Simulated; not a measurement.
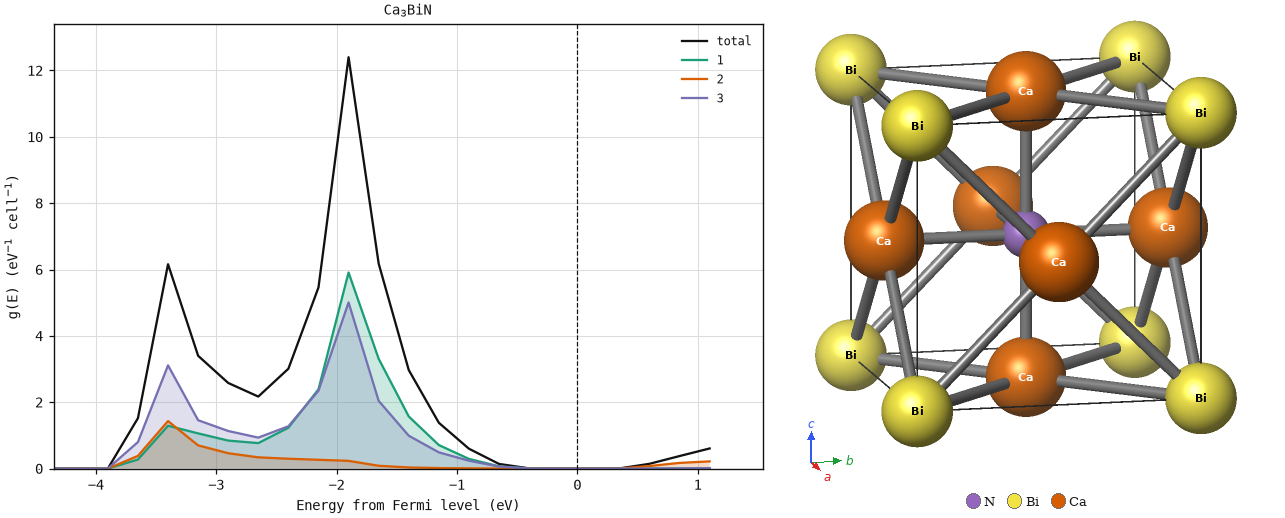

Density of states, beside the structure. Energies are counted from the Fermi level. The partial curves are projected on Löwdin-orthogonalised atomic shells; they sum to less than the total at higher energies, where shells without a projector contribute.

Calculation on Ca$_{3}$BiN, space group Pm-3m, 5 atoms in the cell, a database entry, rescaled; a = 4.92 Å, b = 4.92 Å, c = 4.92 Å, α = 90.00°, β = 90.00°, γ = 90.00°.

Computed with an electronic-structure code: DFT with r2SCAN, PAW plane waves, no spin polarisation, 5×5×5 k mesh, Fermi-Dirac smearing of 0.14 eV.

Q: Assign each number in the legend. The candidates: Bi, Ca, N.

A: 1 is N; 2 is Ca; 3 is Bi.

Q: Is there a gap at the Fermi level, and how wide?

A: There is a gap; over the k points computed it is 0.76 eV.

Spin-orbit coupling is left out, which matters for Bi.

The run behind this (5 atoms in its input) needed 46 s on one thread of Arm Neoverse V2. The host was shared with other jobs. The program was a development build.
